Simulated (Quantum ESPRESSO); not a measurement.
# Relaxation of cell and atoms of Nb

- system: Nb (Im-3m, 1 atom in the cell)
- method: Kohn-Sham DFT of a periodic cell, PBEsol with D3(BJ), GBRV 1.5 PBEsol, no spin polarisation (Quantum ESPRESSO 7.5)

The structure derives from an entry of the Crystallography Open Database.

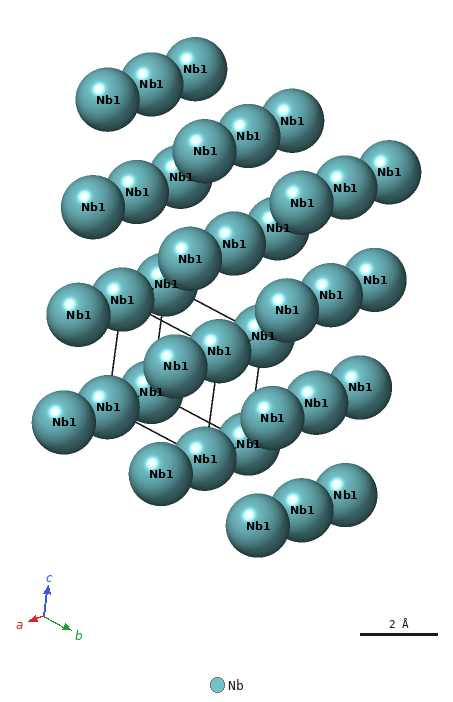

**Figure 1.** The input geometry (spheres-only view of the cell of the calculation, repeated 2 × 2 × 3, seen slightly off an axis; atoms are numbered from 1 in the order of the input).

## Key numbers

```tsv
quantity	value
outcome	converged
space group (tolerance 0.01 Å)	Im-3m (229)
electrons treated	13
free energy	−1605.1809 eV
Fermi energy	19.030 eV
gap on the k-point mesh	none (metallic)
pressure	−0.15 GPa
final volume	16.99 Å³
largest force (length of the vector) at the end	under 0.001 eV/Å
final cell	a = 2.805 Å, b = 2.805 Å, c = 2.805 Å, α = 109.47°, β = 109.47°, γ = 109.47°
hardware	2 threads of Arm Neoverse N1, 98 GiB of memory available, shared host
wall time	1.8 min (CPU time 3.5 min)
peak memory	0.18 GiB
```

## Input
```python
import numpy as np
from ase.calculators.espresso import Espresso, EspressoProfile
from ase.io import read

atoms = read('POSCAR')

input_data = {
    'control': {'calculation': 'scf', 'prefix': 'pwscf', 'outdir': './tmp', 'tprnfor': True, 'tstress': True, 'disk_io': 'low'},
    'system': {'ecutwfc': 45.0, 'ecutrho': 360.0, 'nbnd': 12, 'occupations': 'smearing', 'smearing': 'fd', 'degauss': 0.00367493, 'vdw_corr': 'grimme-d3', 'dftd3_version': 4},
    'electrons': {'conv_thr': 2e-10, 'electron_maxstep': 120, 'mixing_beta': 0.5},
}
pseudopotentials = {'Nb': 'nb_pbesol_v1.uspp.F.UPF'}
profile = EspressoProfile(command='mpirun -n 2 pw.x -nk 2', pseudo_dir='pseudo')
dft = Espresso(profile=profile, input_data=input_data, pseudopotentials=pseudopotentials, kpts=(11, 11, 11), koffset=(0, 0, 0))
atoms.calc = dft

from ase.optimize import FIRE
from ase.filters import FrechetCellFilter
done = FIRE(FrechetCellFilter(atoms), trajectory='opt.traj').run(fmax=0.02, steps=30)
print('converged', done)
print('cell (A)', np.round(atoms.cell.cellpar(), 5))
print(f'energy {atoms.get_potential_energy():.8f} eV')
print('forces (eV/A)')
print(np.round(atoms.get_forces(), 6))
print('stress (eV/A^3, Voigt)')
print(np.round(atoms.get_stress(), 8))
print(f'Fermi level {dft.get_fermi_level():.4f} eV')
```

## File POSCAR
```
Nb
1.0
   -1.6639500000      1.6639500000      1.6639500000
    1.6639500000     -1.6639500000      1.6639500000
    1.6639500000      1.6639500000     -1.6639500000
Nb
1
Direct
    0.0000000000      0.0000000000      0.0000000000
```

Launch command:
```bash
OMP_NUM_THREADS=1 python run.py
```

## Log
```
Step          Energy          fmax
FIRE:    0    -1605.118792        1.563941
FIRE:    1    -1605.169975        0.681503
FIRE:    2    -1605.168797        0.660048
FIRE:    3    -1605.171992        0.558136
FIRE:    4    -1605.176562        0.371633
FIRE:    5    -1605.179970        0.130770
FIRE:    6    -1605.180507        0.126490
FIRE:    7    -1605.180536        0.121801
FIRE:    8    -1605.180530        0.112602
FIRE:    9    -1605.180597        0.099222
FIRE:   10    -1605.180662        0.082071
FIRE:   11    -1605.180710        0.061890
FIRE:   12    -1605.180721        0.039385
FIRE:   13    -1605.180719        0.015401
converged True
cell (A) [  2.8053    2.8053    2.8053  109.47122 109.47122 109.47122]
energy -1605.18071851 eV
forces (eV/A)
[[0. 0. 0.]]
stress (eV/A^3, Voigt)
[ 0.00090622  0.00090622  0.00090622 -0.         -0.         -0.        ]
Fermi level 19.0295 eV
```
